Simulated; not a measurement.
Start from this file.

```yaml
crystal:
  lattice:
    - [3.03776, -2.98853, -0.01216]
    - [3.03618, 2.98695, -0.01252]
    - [-0.01724, -0.00025, 4.17484]
  atoms:
    - { symbol: Co, position: [0.00000, 0.00000, 0.00000] }
    - { symbol: Co, position: [0.50000, 0.00000, 0.50000] }
    - { symbol: O, position: [0.00483, 0.00280, 0.47983] }
    - { symbol: Co, position: [0.50000, 0.50000, 0.00000] }
    - { symbol: O, position: [0.50483, 0.00280, 0.97983] }
    - { symbol: O, position: [0.50483, 0.50280, 0.47983] }
    - { symbol: Co, position: [0.00000, 0.50000, 0.50000] }
    - { symbol: O, position: [0.00483, 0.50280, 0.97983] }
```

**Say what kind of structure these coordinates give.**

Its composition is CoO. Symmetry: P1 (translations only). It is a distorted form of a face-centred cubic structure, space group Fm-3m (No. 225) within 0.25 Å: rock salt (NaCl type). Counting shared atoms by their share gives 4 Co, 4 O, or 8 atoms. Co is linked to six O in a distorted octahedral arrangement at 2.00 to 2.17 Å. Each O atom is coordinated by six Co in a distorted octahedral arrangement at 2.00 to 2.17 Å. The bonds build a three-dimensional framework.

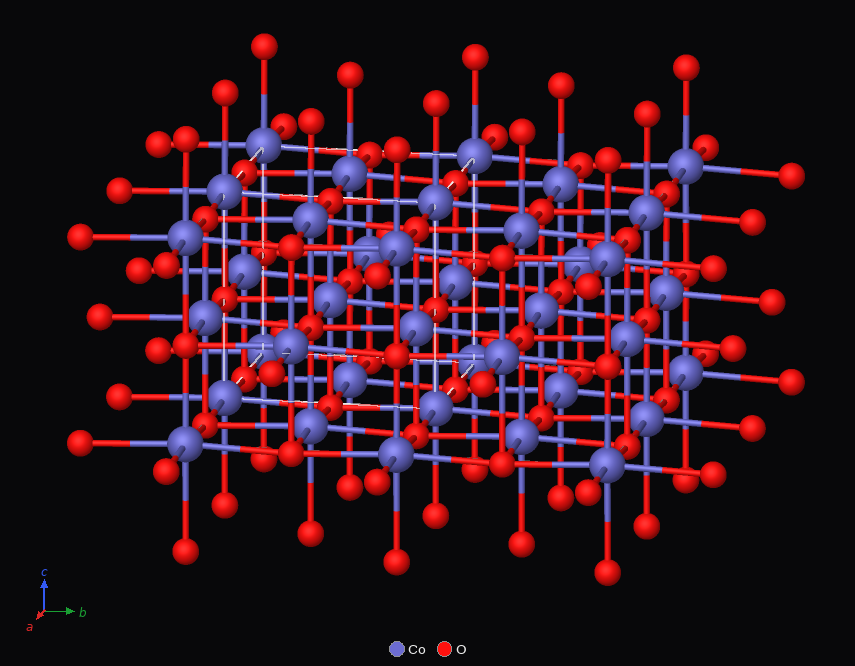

The crystal in a ball-and-stick representation, seen slightly off an axis. The drawing covers 2×2×1 cells, and the solid lines enclose one drawn cell (a repeat of the simulation cell). Some neighbours outside the box are added. Colours: cobalt blue, oxygen red.

Provenance: a structure as deposited in the Crystallography Open Database. The cell was then strained or its atoms displaced on purpose. It was set up as input for a calculation with the program.
